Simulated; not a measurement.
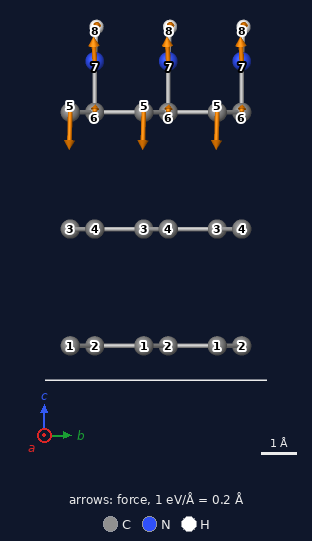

Starting geometry of a slab of composition HC6N (cut from the Fmmm phase) with the computed forces as orange arrows. Style: ball-and-stick. Shown: the 2 × 3 repeat of the cell, outlined in the plane, without the vacuum, along the a axis.

Case: NH put at a top C site. The slab is the (0 0 1) face of C with NH on it. 2 atoms are held fixed.

The calculation used DFT PBE+D3(BJ), scalar-relativistic, plane waves, PAW.

Input
```yaml
crystal:
  lattice:
    - [2.4656258801, 0.0, 0.0]
    - [-1.2328129401, 2.1341717703, 0.0]
    - [0.0, 0.0, 26.7842703175]
  atoms:
    - { symbol: C, position: [0.6666996623, 0.3333993246, 0.3173504411] }
    - { symbol: C, position: [0.3333003377, 0.6666006754, 0.3173504411] }
    - { symbol: C, position: [0.1666996623, 0.3333993246, 0.443996981] }
    - { symbol: C, position: [0.8333003377, 0.6666006754, 0.443996981] }
    - { symbol: C, position: [0.6666996623, 0.3333993246, 0.5706435209] }
    - { symbol: C, position: [0.3333003377, 0.6666006754, 0.5706435209] }
    - { symbol: "N", position: [0.3333003377, 0.6666006754, 0.625899833], spin: 2.0 }
    - { symbol: H, position: [0.2670634864, 0.690837859, 0.663235179] }
basis:
  ecutwfc: 420
kpoints:
  mp_grid: { grid: [12, 12, 1] }
hamiltonian:
  xc: pbe
  dispersion: d3bj
scf:
  occupations: { method: gaussian, width: 0.05 }
output:
  forces: true
  eigenvalues: true
  populations: true
  write_density: true
  write_potential: true
  elf: true
  volumetric_format: npy
magnetization:
  spin_polarized: true
relax:
  adjacent_minimum: "off"
  f_tol: 0.03
  max_steps: 70
  constraints: [{ sites: [0, 1] }]
efield:
  axis: 3
  dipole_correction: true
  ramp_width: 0.04
```

Command:
```bash
dft run input.yaml --threads 2 --pin off --max-ram 5120MiB --backend cpu --events-out ev --progress --plain --runs-dir out
```

### Is this structure relaxed? If not, where do the atoms go?

It isn't relaxed: the largest force vector, on C5, is 5.52 eV/Å. The final displacements have little in common with the starting forces (cosine between the two patterns −0.06). H8 moves most: 1.22 Å at 39° to the normal (−c side). By element the largest moves are H 1.22 Å, N 0.66 Å, C 0.40 Å. The lattice vectors keep their values. Some distances before and after: N7–H8 2.483 → 1.533 Å, C5–N7 2.053 → 1.465 Å, N7–H8 (another image) 1.020 → 1.055 Å, C5–C6 1.423 → 1.407 Å. New near contacts form, among them: C5–N7 (2.05 → 1.47 Å). Among the angles between lasting bonds that change: C6–N7–H8 168.7° → 108.0°, C5–C6–N7 90.0° → 61.3°, C5–C6–N7 90.0° → 104.6°. The energy falls by 3.303 eV per cell of the calculation in 22 accepted moves (23 points after the start). Largest force component left free by the constraints: 5.5 eV/Å at the start, 0.021 eV/Å at the end. The line search rejected the trial step at point 17 of the run, counted from 0. The program noted that the starting moments weren't kept. The run may lie on a higher electronic state than the lowest, so the end point isn't shown to be the ground-state structure. Cost: 18 min on 2 threads of Intel(R) Xeon(R) 6975P-C (Granite Rapids), on a shared host, peak memory 1.3 GiB.

Limits of the set-up: the periodic images lie only 2.5 Å apart, so the values are limited by the cell's size.
